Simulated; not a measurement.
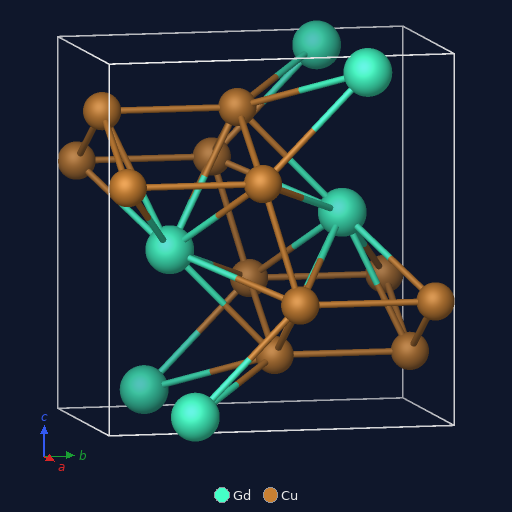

System: GdCu₂, space group Imma (No. 74). The picture shows the conventional cell.

The given structure:
```
CELL_PARAMETERS angstrom
-2.15172 3.44116 3.63666
2.15172 -3.44116 3.63666
2.15172 3.44116 -3.63666
ATOMIC_POSITIONS crystal
Gd 0.29336 0.04336 0.25000
Gd 0.70664 0.95664 0.75000
Cu 0.28102 0.33501 0.94601
Cu 0.71898 0.66499 0.05399
Cu 0.11100 0.66499 0.44601
Cu 0.88900 0.33501 0.55399
```

Method: plane-wave DFT, collinear spins; energies at scaled volumes of the given cell, shape and fractions fixed, counted from the fit's minimum, third-order Birch-Murnaghan fit. Level: PBEsol, collinear spin.

k mesh 7×7×7; occupations Fermi–Dirac; smearing width 0.05 eV; potentials built-in PAW; wave cutoff 420 eV; density cutoff 1680 eV.

What does the calculation give for the energy and pressure against volume? The volume takes the values 16.87, 17.23, 17.59, 17.95, 18.31, 18.67, 19.03 Å³/atom.

A third-order Birch–Murnaghan fit gives V0 = 17.41 Å³/atom, B0 = 92.2 GPa and B′ = 4.5. The energy is 5.12 meV/atom at volume 16.87 Å³/atom and 36.62 meV/atom at 19.03 Å³/atom; the lowest computed point is at volume 17.59 Å³/atom (0.51 meV/atom), and no other minimum shows. The pressure falls from 3.12 GPa at volume 16.87 Å³/atom to −6.71 GPa at 19.03 Å³/atom, and changes sign near 17.42 Å³/atom.

```tsv
volume (Å³/atom)	energy (meV/atom)	pressure (GPa)
16.87	5.12	3.12
17.23	0.56	0.99
17.59	0.51	-0.91
17.95	4.50	-2.61
18.31	12.09	-4.14
18.67	22.92	-5.50
19.03	36.62	-6.71
```

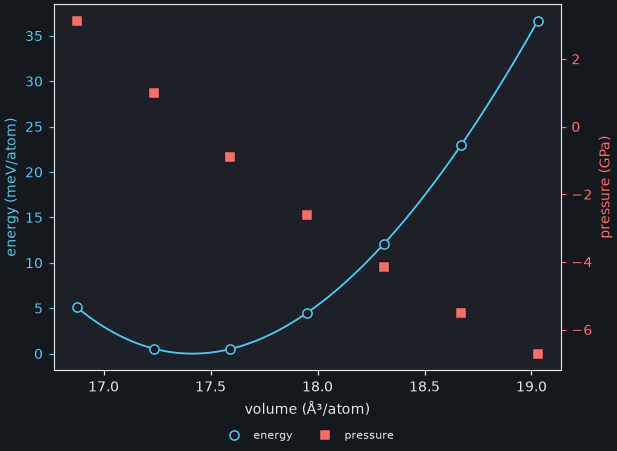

Note: the atomic fractions, and in a volume scan the shape, are frozen while scaling, which makes layered, chain and framework solids too stiff.

Time and hardware: the PBEsol equation of state behind this (6 atoms in its input) took 9.3 min on 2 threads of Arm Neoverse V2. The host was shared with other jobs. The program was a development build.
